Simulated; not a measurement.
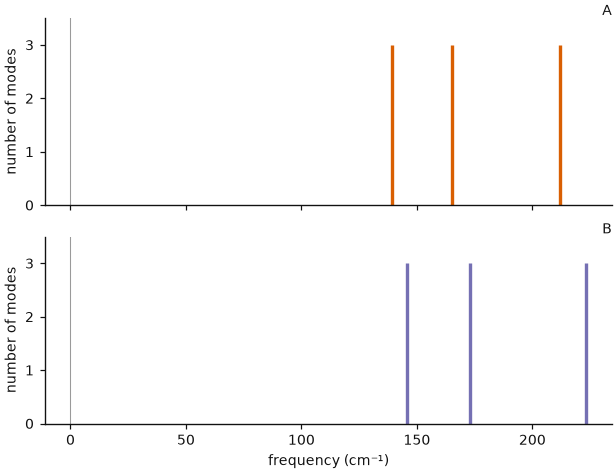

The figure compares two calculations of the zone-centre optical phonon frequencies (the three acoustic modes are left out). The first is for ScPd₃, space group Pm-3m (No. 221).

Cell as given: a = 3.929 Å, b = 3.929 Å, c = 3.929 Å, α = 90.00°, β = 90.00°, γ = 90.00°; 4 atoms.

How it was computed, with an electronic-structure code: harmonic phonon frequencies at the zone centre with atoms at rest in the given cell, without the long-range term of polar modes, the three translations left out, imaginary frequencies are negative; plane waves with PAW datasets, Γ-centred k mesh. Level: LDA, no spin polarisation.

wave cutoff 420 eV; k mesh 12×12×12; occupations Fermi–Dirac; smearing width 0.15 eV; volume relative to the relaxed cell 1.02; phonon method linear response.

In the second, the cell is compressed by 2.0 % in volume, to 14.86 Å³/atom.

Q: Which of A and B is the second calculation, and what did the change do?

A: B. The highest mode rises from 211.9 to 223.4 cm⁻¹ (+5.4 %) and the lowest optical mode rises from 139.3 to 145.6 cm⁻¹ (+4.5 %). The shift of the highest mode amounts to a Grüneisen parameter of 2.67.

For both, limits of the calculation: metal sensitive to the k mesh.

Of two timed runs behind this (LDA phonon), the shorter took 6.4 min of wall time and the longer 10 min, on one thread of Arm Neoverse V1. Launch command: `dft run input.yaml --threads 1 --pin off --max-ram 3072MiB --backend cpu --events-out ev --progress --plain --runs-dir out`. The hosts were shared with other jobs. The program was a development build.
